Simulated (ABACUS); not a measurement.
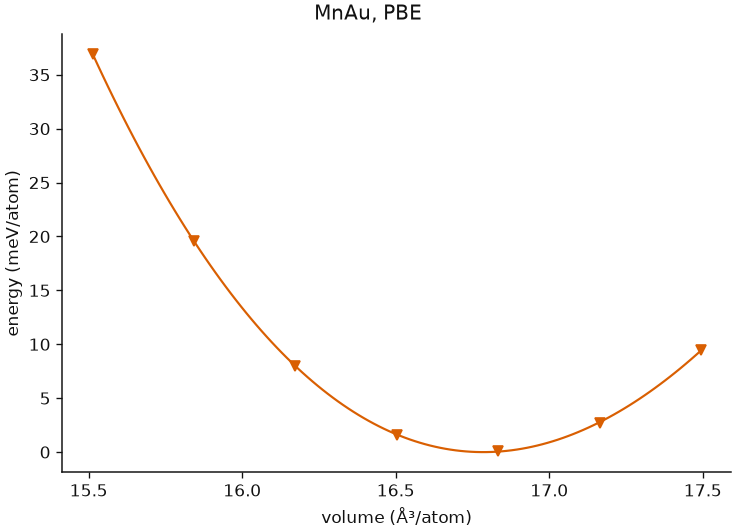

The picture above shows the energy against volume for MnAu, space group Pm-3m (No. 221).

Cell as given: a = 3.208 Å, b = 3.208 Å, c = 3.208 Å, α = 90.00°, β = 90.00°, γ = 90.00°; 2 atoms.

Calculation (ABACUS 3.10.1): DFT in plane waves or numerical atomic orbitals with pseudopotentials, collinear spins; energies at scaled volumes of the given cell, shape and fractions fixed, counted from the fit's minimum, third-order Birch-Murnaghan fit. Level: PBE, collinear spin.

- k mesh: 8×8×8
- occupations: Fermi–Dirac
- smearing width: 0.05 eV
- potentials: PseudoDojo NC SR 0.4.1 PBE standard
- wave cutoff: 1361 eV
- density cutoff: 5442 eV
- program settings: basis DZP

Tabulate the plotted points.

| volume (Å³/atom) | energy (meV/atom) |
| --- | --- |
| 15.51 | 36.89 |
| 15.84 | 19.54 |
| 16.17 | 7.97 |
| 16.50 | 1.60 |
| 16.83 | 0.10 |
| 17.16 | 2.74 |
| 17.49 | 9.43 |

Limits of the calculation: home made orbitals; spin-orbit coupling left out, heavy elements.

Run times: 8 timed runs behind this (PBE equation of state; inputs of 2 atoms) took 9.9 to 75 s of wall time each (median 11 s), on 4 MPI ranks of AMD EPYC 9B14 (Zen 4). Launch command: `OMP_NUM_THREADS=1 mpirun -np 4 abacus > log`. The hosts were shared with other jobs.
